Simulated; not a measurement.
Consider ZrIr$_{2}$.

```
CELL_PARAMETERS angstrom
3.63692 -3.63692 0.00000
0.00000 3.63692 3.63692
-7.46201 -7.46201 7.46201
ATOMIC_POSITIONS crystal
Zr 0.66667 0.33333 0.20884
Zr 0.00000 0.00000 0.87551
Zr 0.33333 0.66667 0.54217
Zr 0.00000 0.00000 0.12449
Zr 0.66667 0.33333 0.45783
Zr 0.33333 0.66667 0.79116
Ir 0.50000 0.00000 0.00000
Ir 0.16667 0.33333 0.33333
Ir 0.83333 0.66667 0.66667
Ir 0.50000 0.50000 0.00000
Ir 0.83333 0.16667 0.66667
Ir 0.16667 0.83333 0.33333
Ir 0.00000 0.00000 0.50000
Ir 0.33333 0.66667 0.16667
Ir 0.66667 0.33333 0.83333
Ir 0.00000 0.50000 0.00000
Ir 0.33333 0.16667 0.66667
Ir 0.66667 0.83333 0.33333
```

Space group R-3m; changed on purpose from its base cell (biaxial strain in the a-b plane, c and atoms relaxed: -1.5 %); computed pressure about 6 GPa in this cell; computed without spin polarisation.

Computed with DFT r2SCAN, scalar-relativistic, plane waves, PAW.

Predict the valence pseudo-density and electron localisation function between the atoms.

Answer. Zr–Ir (3.03 Å): ρ is about 0.25 e/Å³ halfway; the ELF is about 0.30 at the midpoint.
Zr–Zr (3.22 Å): ρ at the midpoint is about 0.12 e/Å³; the ELF is about 0.10 at the midpoint; no shared electron pair shows on this line.

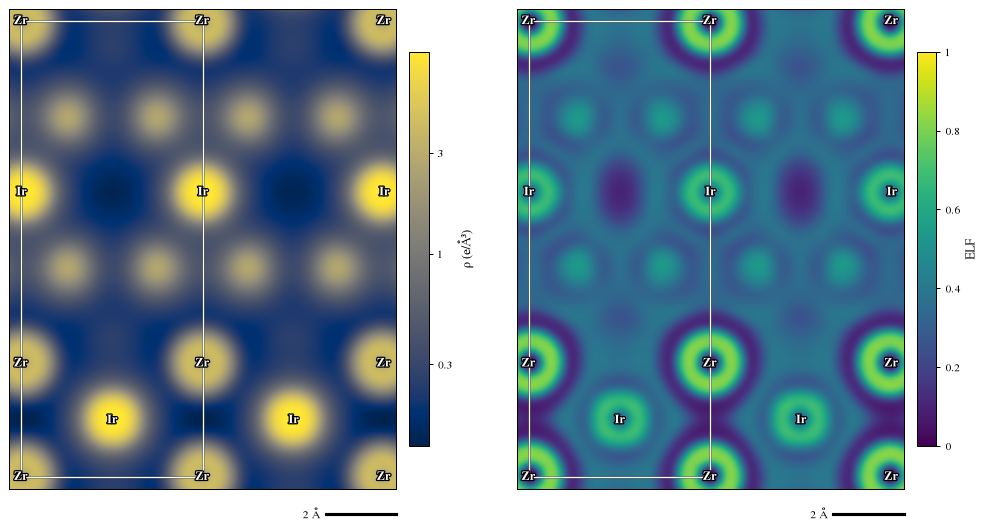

Computed valence pseudo-density and electron localisation function on the (100) plane of the conventional cell, in this order. Atoms just off the plane (Ir, 0.7 Å away) can leave unmarked features too.

Core electrons are frozen (PAW), and the valence fields are smoothed inside the atomic spheres.

Time and hardware: the r2SCAN cell relaxation behind this (6 atoms in its input) took 2.8 min (wall time) on one thread of Intel Xeon Platinum 8259CL (Skylake/Cascade Lake), with a peak memory of 0.93 GiB. The command was `dft run input.yaml --threads 1 --pin off --max-ram 2560MiB --backend cpu --events-out ev --progress --plain --runs-dir out`. The host was shared, so the time is rough. The program was a development build.
